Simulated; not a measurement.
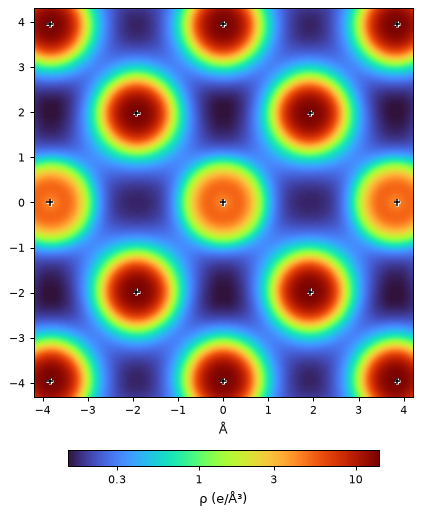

The valence charge density (pseudo) on a plane through atoms (crosses mark nuclei in the plane).

The calculation used DFT LDA, scalar-relativistic, plane waves, PAW.

Candidates:
A. NbPd₃, a = 3.85 Å, b = 3.85 Å, c = 7.90 Å, α = 90.00°, β = 90.00°, γ = 90.00°. Space group I4/mmm; computed without spin polarisation.
B. MnV, a = 2.80 Å, b = 2.80 Å, c = 2.80 Å, α = 90.00°, β = 90.00°, γ = 90.00°. Space group Pm-3m; computed without spin polarisation.

**Which candidate gave the map?**

Candidate A: NbPd₃ on the (100) plane of the conventional cell, which holds Nb and Pd.

Of two timed runs behind this (LDA cell relaxation), the shorter needed 11 s of wall time and the longer 4.4 min, on one thread of Arm Neoverse V1 or Arm Neoverse V2. Shared hosts; development build.
